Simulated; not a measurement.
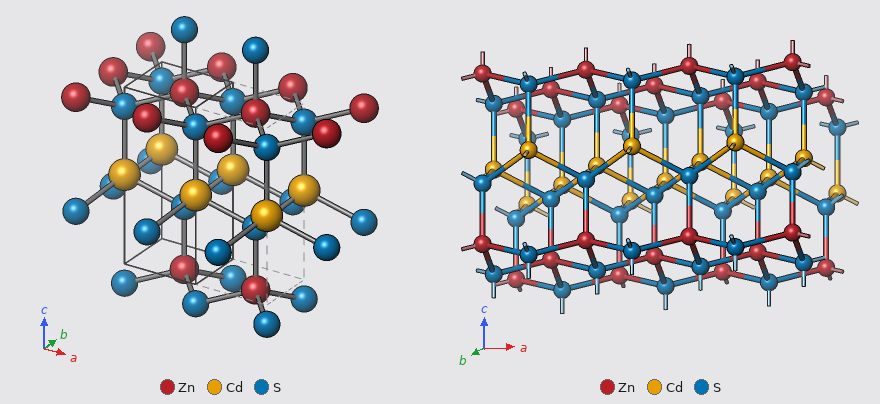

Left: the structure. Right: its underlying net. Nodes are coloured by element. Short stubs are edges that leave the cut-out.

ZnCdS2 (space group P3m1, No. 156). Coordinates: the end point of a relaxation with the program, DFT PBE, scalar-relativistic, plane waves, PAW.

Bonds are taken as Cd–S below 2.9 Å and S–Zn below 2.7 Å; no other contact counts. Atoms with one bond or none are removed and atoms with two bonds are replaced by edges, until no such atom is left.

The result is a uninodal 4-connected, three-periodic net: Zn, Cd and S are 4-connected nodes. It is the lon net, known from lonsdaleite, wurtzite and tridymite. It is a single net, without interpenetration.

```csv
node,links,point symbol,coordination sequence
"Zn, Cd and S",4,6⁶,4 12 25 44
```

Time and hardware: the PBE cell relaxation behind this (8 atoms in its input) took 5.3 min of wall time on one thread of Arm Neoverse V1, with a peak memory of 0.61 GiB. The host was shared, so the time is rough. The program was a development build.
